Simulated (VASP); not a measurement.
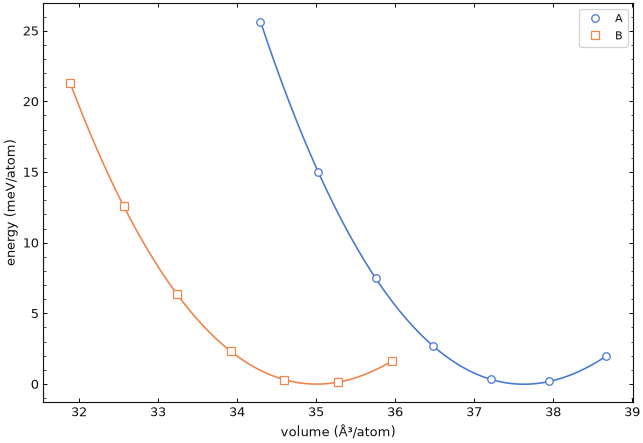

The figure compares two calculations of the energy against volume, each curve from its own zero. The first is for BaZn, space group Pm-3m (No. 221).

The cell holds 2 atoms.

How it was computed, with VASP 6.6.1: plane-wave DFT, no spin polarisation; energies at scaled volumes of the given cell, shape and fractions fixed, counted from the fit's minimum, third-order Birch-Murnaghan fit. Level: PBE.

- k mesh: 7×7×7
- occupations: Fermi–Dirac
- smearing width: 0.05 eV
- potentials: VASP PAW PBE potentials, recommended
- wave cutoff: 520 eV

In the second, Zn is replaced by Hg on all its sites, which gives BaHg in the same structure.

Which of A and B is the second calculation, and what did the change do?

A. The equilibrium volume rises from 35.01 to 37.63 Å³/atom (+7.5 %) and the bulk modulus rises from 21.0 to 23.3 GPa (+11 %).

For BaHg, limits of the calculation: spin-orbit coupling left out, heavy elements.

V0 and the bulk modulus come from third-order Birch–Murnaghan fits.

Cost: 14 timed runs behind this (inputs of 2 atoms) needed 10 s to 2 min of wall time each (median 17 s), on one MPI rank of Intel Xeon 6975P-C (Granite Rapids) or Intel Xeon Platinum 8488C (Sapphire Rapids). The hosts were shared, so the times are rough.
